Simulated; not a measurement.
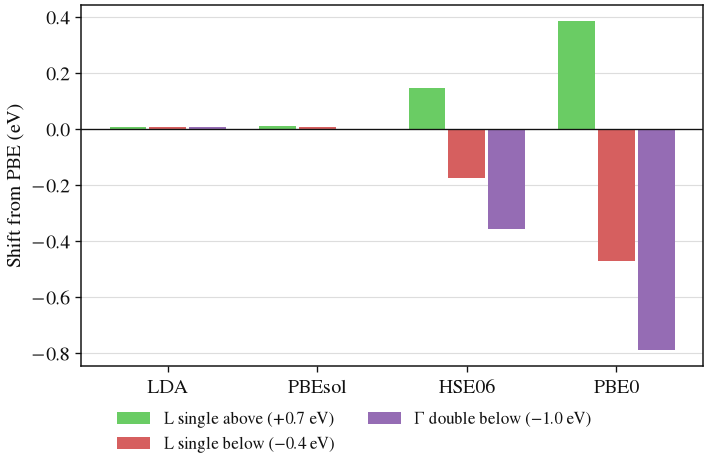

Levels near the Fermi level of CdI2-type Mo₂C, space group P-3m1, 3 atoms in the cell (a = 3.056 Å, c = 4.639 Å (hexagonal axes)), a metal, by five methods on one cell, as shifts from PBE. Each level is counted from the Fermi level of its run and named by k point, degeneracy (spin aside) and side; the legend gives its PBE energy.

**Which method departs most from PBE, and how?**

PBE0: it moves L single above by +0.38 eV, L single below by −0.47 eV and Γ double below by −0.79 eV. Exact exchange pushes filled levels down from the Fermi level and so widens the occupied bands. At these levels the other methods stay within 0.36 eV of PBE.

```csv
method,L single above (eV),L single below (eV),Γ double below (eV)
LDA,0.70,−0.38,−1.03
PBE,0.69,−0.38,−1.03
PBEsol,0.70,−0.38,−1.04
HSE06,0.84,−0.56,−1.39
PBE0,1.08,−0.86,−1.82
```

Settings. LDA: built-in PAW, 10×10×6 k mesh, 420 eV cutoff, Fermi-Dirac smearing of 0.05 eV. PBE: built-in PAW, 10×10×6 k mesh, 420 eV cutoff, Fermi-Dirac smearing of 0.05 eV. PBEsol: built-in PAW, 10×10×6 k mesh, 420 eV cutoff, Fermi-Dirac smearing of 0.05 eV. HSE06: built-in PAW, 8×8×4 k mesh, 420 eV cutoff, Fermi-Dirac smearing of 0.05 eV. PBE0: built-in PAW, 8×8×4 k mesh, 420 eV cutoff, Fermi-Dirac smearing of 0.05 eV. No run carries moments or holds spin-orbit coupling.

The cell comes from a database of computed structures, and whether it is the stable form of this composition wasn't checked. LDA, PBEsol, HSE06 and PBE0: the PAW data sets were made with another functional. HSE06 and PBE0: the k mesh is thin for exact exchange. PBE0: unscreened exact exchange wrongly thins out the states at the Fermi level of a metal. The meshes or smearings differ, which moves the Fermi levels.

Wall time of the runs with 3 atoms in the input: LDA band structure, 3 s on 2 threads; PBE single point, 3.9 s on 2 threads; PBEsol band structure, 5.6 s on 2 threads; PBE0 single point, 34 s on one NVIDIA H100 GPU, with 2 threads; HSE06 band structure, 69 s on one NVIDIA H100 GPU, with 2 threads. They ran on 2 threads of various AMD EPYC and Intel Xeon processors, plus one NVIDIA H100 GPU for 2 of the runs. This isn't a like-for-like benchmark. The hosts were shared with other jobs. The program was a development build.
